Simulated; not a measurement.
**WC: one change and its effect**

System: WC (Fm-3m, 2 atoms in the cell).
Method of the first run: DFT r2SCAN, scalar-relativistic, plane waves, PAW, no spin polarisation.

The structure derives from a Materials Project entry. Text and figures count atoms from 1; the logs count them from 0 in places.

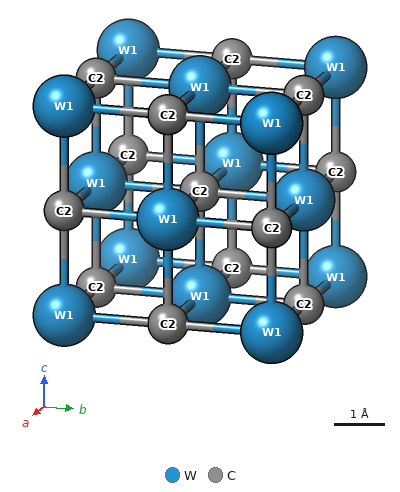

The structure as given in the input (ball-and-stick view of the cell 4 times as large as that of the calculation, set on its symmetry axes, seen slightly off an axis; atoms are numbered from 1 in the order of the input). Near neighbours in the crystal (not all of them lie inside the picture): W has 6 C at 2.19 Å; C has 6 W at 2.19 Å.

The input, the first run:
```yaml
crystal:
  lattice:
    - [0.0, 2.192684, 2.192684]
    - [2.192684, 0.0, 2.192684]
    - [2.192684, 2.192684, 0.0]
  atoms:
    - { symbol: W, position: [0.0, 0.0, 0.0] }
    - { symbol: C, position: [0.5, 0.5, 0.5] }
basis:
  ecutwfc: 500
kpoints:
  mp_grid: { grid: [18, 18, 18] }
hamiltonian:
  xc: r2scan
scf:
  occupations: { method: gaussian, width: 0.15 }
output:
  forces: true
  stress: true
  eigenvalues: true
```

Launched with:
```bash
dft run input.yaml --threads 1 --pin off --max-ram 2560MiB --backend cpu --events-out ev --progress --plain --runs-dir out
```

Hardware: 1 thread of Intel Xeon @ 2.70GHz, 189 GiB of memory available, shared host.

Output, shortened to warnings, some set-up lines, iterations and results (the first run):
```
Basis set: ecut = 500 eV, 531 PW (Γ), exchange–correlation on 96×96×96 points (64 copies of the dense FFT grid, shifted against one another)
Symmetry: 48 space group operations
k-points: 195 of 5832
Initial density: superposition of atomic densities (neutral atoms: chi_scale 0, normalization atom), corrected by the library's trained network
[...]
SCF iter   1: F=—  HF=-10648.279903 eV  |F-HF|=—  |Δ(HF+E_count)|=         —  Δρ=6.44e-3  dr2=3.29e-3  dr2_τ=1.76e-1  ethr=1.77e-3  ⟨swp⟩=5.0  Hψ=31305  notcnv=0  defer=160
SCF iter   2: F=—  HF=-10648.336904 eV  |F-HF|=—  |Δ(HF+E_count)|=   5.70e-2  Δρ=5.22e-3  dr2=3.43e-3  dr2_τ=1.82e-4  ethr=1.83e-5  ⟨swp⟩=2.7  Hψ=7013  notcnv=0  defer=407
SCF iter   3: F=—  HF=-10648.338416 eV  |F-HF|=—  |Δ(HF+E_count)|=   1.51e-3  Δρ=3.11e-3  dr2=8.77e-4  dr2_τ=1.62e-4  ethr=1.83e-5  ⟨swp⟩=2.2  Hψ=3650  notcnv=0  defer=407
SCF iter   4: F=—  HF=-10648.339410 eV  |F-HF|=—  |Δ(HF+E_count)|=   9.95e-4  Δρ=1.66e-3  dr2=6.67e-4  dr2_τ=3.63e-5  ethr=4.87e-6  ⟨swp⟩=2.2  Hψ=3962  notcnv=0  defer=407
SCF iter   5: F=—  HF=-10648.339318 eV  |F-HF|=—  |Δ(HF+E_count)|=   9.28e-5  Δρ=1.99e-4  dr2=7.41e-6  dr2_τ=3.95e-7  ethr=3.71e-6  ⟨swp⟩=2.1  Hψ=3611  notcnv=0  defer=407
SCF iter   6: F=—  HF=-10648.339330 eV  |F-HF|=—  |Δ(HF+E_count)|=   1.22e-5  Δρ=5.18e-5  dr2=5.76e-7  dr2_τ=6.58e-8  ethr=4.11e-8  ⟨swp⟩=2.0  Hψ=3810  notcnv=0  defer=407
SCF iter   7: F=—  HF=-10648.339330 eV  |F-HF|=—  |Δ(HF+E_count)|=   2.16e-7  Δρ=2.37e-5  dr2=1.34e-7  dr2_τ=5.79e-9  ethr=3.20e-9  ⟨swp⟩=2.1  Hψ=3663  notcnv=0  defer=407
SCF iter   8: F=-10648.339330 eV  HF=-10648.339330 eV  |F-HF|=3.02e-10  |Δ(HF+E_count)|=   3.39e-8  Δρ=1.12e-5  dr2=2.60e-8  dr2_τ=9.52e-10  ethr=5.56e-10  ⟨swp⟩=8.5  …
SCF 1 converged in 8 iterations: F = -10648.339330 eV  dr2 = 2.60e-8
SCF converged after 8 iterations
Free energy (F): -10648.339330 eV
Harris-Foulkes:  -10648.339330 eV  (|F-HF|=3.02e-10)
Internal energy: -10648.330850 eV  (E = F + TS)
E sigma→0 (E₀):  -10648.335090 eV
Entropy (-TS):   -0.008480 eV (-4.240 meV/atom)
Fermi energy:    21.760885 eV
--- Per-component energies (eV) ---
  E_band       = -77.635626
  E_kinetic    = 542.162438
  E_local      = -661.665443  (includes V_loc(G=0)·N_el)
  E_nonlocal   = 26.831983
  E_hartree    = 231.925791
  E_xc         = -297.145994
  E_vxc        = -326.041444  (∫ρ·V_xc dr)
  E_paw        = -8693.649171  (= ΣΔE_a)
  E_vpaw       = -139.511634  (= ΣTr[D̂ρ^β])
  E_aug_tail   = -0.000048  (compensation charges beyond the density's cutoff)
  E_vtau       = 16.736912  (kinetic-family band-sum trace: ∫τ·v_τ [+ j·A + Jᵃ·Aᵃ] dr)
  E_ewald      = -1796.177684
  E_core_change = -0.612723  (= ΣΔE_core)
  E_smearing   = -0.008480  (= −TS)
  E_closure    = -0.000000  (closes the sum)
  Σ components = -10648.339330   (vs F -10648.339330, Δ=0.00e0)
--- Forces (eV/Å), atoms counted from 1 ---
  atom   1  W     -0.00000000     0.00000000     0.00000000
  atom   2  C      0.00000000    -0.00000000    -0.00000000
  max |Σ_I F_I| component: 1.91e-30 eV/Å
--- Stress (GPa, compression-positive) ---
       -5.245990       0.000000      -0.000000
        0.000000      -5.245990      -0.000000
        0.000000       0.000000      -5.245990
  P = ⅓ Tr σ = -5.2460 GPa (-52.460 kbar)
```

The second run used a changed input.

The two runs side by side:

| quantity | the first run | the second run |
| --- | --- | --- |
| outcome | converged | converged |
| free energy per atom (eV) | −5324.1697 | −5324.1402 |
| energy per atom, smearing taken to zero (eV) | −5324.1675 | −5324.1375 |
| gap on the mesh (eV) | 0.00 | 0.00 |
| pressure (GPa) | −5.25 | −4.44 |
| largest force (eV/Å) | 0.000 | 0.000 |
| SCF iterations | 8 | 7 |
| irreducible k-points | 195 | 16 |
| plane waves at Γ | 531 | 531 |
| wall time (shared host) | 12 s | 1.9 s |

What was changed in the input?

The change (lines with − go, lines with + come):
```diff
-  mp_grid: { grid: [18, 18, 18] }
+  mp_grid: { grid: [6, 6, 6] }
```

The free energy of the second run is 29.5 meV per atom higher, which measures how much it depends on this numerical setting. The pressure goes from −5.25 to −4.44 GPa. The SCF takes 7 iterations against 8. The irreducible k-points go from 195 to 16.

Output, shortened to warnings, some set-up lines, iterations and results (the second run):
```
Basis set: ecut = 500 eV, 531 PW (Γ), exchange–correlation on 96×96×96 points (64 copies of the dense FFT grid, shifted against one another)
Symmetry: 48 space group operations
k-points: 16 of 216
Initial density: superposition of atomic densities (neutral atoms: chi_scale 0, normalization atom), corrected by the library's trained network
[...]
SCF iter   1: F=—  HF=-10648.220740 eV  |F-HF|=—  |Δ(HF+E_count)|=         —  Δρ=6.66e-3  dr2=3.11e-3  dr2_τ=1.75e-1  ethr=1.77e-3  ⟨swp⟩=5.1  Hψ=2590  notcnv=0  defer=15
SCF iter   2: F=—  HF=-10648.278582 eV  |F-HF|=—  |Δ(HF+E_count)|=   5.78e-2  Δρ=4.63e-3  dr2=2.52e-3  dr2_τ=1.61e-4  ethr=1.73e-5  ⟨swp⟩=2.0  Hψ=612  notcnv=0  defer=28
SCF iter   3: F=—  HF=-10648.280416 eV  |F-HF|=—  |Δ(HF+E_count)|=   1.83e-3  Δρ=2.55e-3  dr2=1.16e-3  dr2_τ=1.73e-4  ethr=1.40e-5  ⟨swp⟩=2.0  Hψ=317  notcnv=0  defer=28
SCF iter   4: F=—  HF=-10648.280419 eV  |F-HF|=—  |Δ(HF+E_count)|=   2.79e-6  Δρ=1.11e-3  dr2=2.80e-4  dr2_τ=1.16e-5  ethr=6.46e-6  ⟨swp⟩=2.1  Hψ=325  notcnv=0  defer=28
SCF iter   5: F=—  HF=-10648.280407 eV  |F-HF|=—  |Δ(HF+E_count)|=   1.17e-5  Δρ=8.84e-5  dr2=5.64e-7  dr2_τ=7.19e-8  ethr=1.56e-6  ⟨swp⟩=2.0  Hψ=305  notcnv=0  defer=28
SCF iter   6: F=—  HF=-10648.280412 eV  |F-HF|=—  |Δ(HF+E_count)|=   5.25e-6  Δρ=2.37e-5  dr2=1.02e-7  dr2_τ=5.51e-9  ethr=5.56e-10  ⟨swp⟩=9.4  Hψ=1430  notcnv=0
SCF iter   7: F=-10648.280412 eV  HF=-10648.280412 eV  |F-HF|=2.31e-10  |Δ(HF+E_count)|=   1.19e-8  Δρ=3.62e-6  dr2=2.28e-9  dr2_τ=4.92e-11  ethr=5.56e-10  ⟨swp⟩=4.0  Hψ=705  …
SCF 1 converged in 7 iterations: F = -10648.280412 eV  dr2 = 2.28e-9
SCF converged after 7 iterations
Free energy (F): -10648.280412 eV
Harris-Foulkes:  -10648.280412 eV  (|F-HF|=2.31e-10)
Internal energy: -10648.269528 eV  (E = F + TS)
E sigma→0 (E₀):  -10648.274970 eV
Entropy (-TS):   -0.010885 eV (-5.442 meV/atom)
Fermi energy:    21.769002 eV
--- Per-component energies (eV) ---
  E_band       = -77.468676
  E_kinetic    = 542.252854
  E_local      = -661.867445  (includes V_loc(G=0)·N_el)
  E_nonlocal   = 26.926797
  E_hartree    = 232.033506
  E_xc         = -297.147243
  E_vxc        = -326.042697  (∫ρ·V_xc dr)
  E_paw        = -8693.677543  (= ΣΔE_a)
  E_vpaw       = -139.543011  (= ΣTr[D̂ρ^β])
  E_aug_tail   = -0.000048  (compensation charges beyond the density's cutoff)
  E_vtau       = 16.737927  (kinetic-family band-sum trace: ∫τ·v_τ [+ j·A + Jᵃ·Aᵃ] dr)
  E_ewald      = -1796.177684
  E_core_change = -0.612723  (= ΣΔE_core)
  E_smearing   = -0.010885  (= −TS)
  E_closure    = 0.000000  (closes the sum)
  Σ components = -10648.280412   (vs F -10648.280412, Δ=0.00e0)
--- Forces (eV/Å), atoms counted from 1 ---
  atom   1  W     -0.00000000     0.00000000     0.00000000
  atom   2  C      0.00000000    -0.00000000    -0.00000000
  max |Σ_I F_I| component: 3.55e-30 eV/Å
--- Stress (GPa, compression-positive) ---
       -4.443432      -0.000000       0.000000
       -0.000000      -4.443432      -0.000000
       -0.000000      -0.000000      -4.443432
  P = ⅓ Tr σ = -4.4434 GPa (-44.434 kbar)
```

For both runs: Spin–orbit coupling is left out, which matters for W. For the first run: The cell is under a tension of 5.2 GPa at this level, so it is not at its volume of zero pressure. For the second run: These settings are looser than, or depart from, a standard set-up, so the numbers are not reference values for this system.
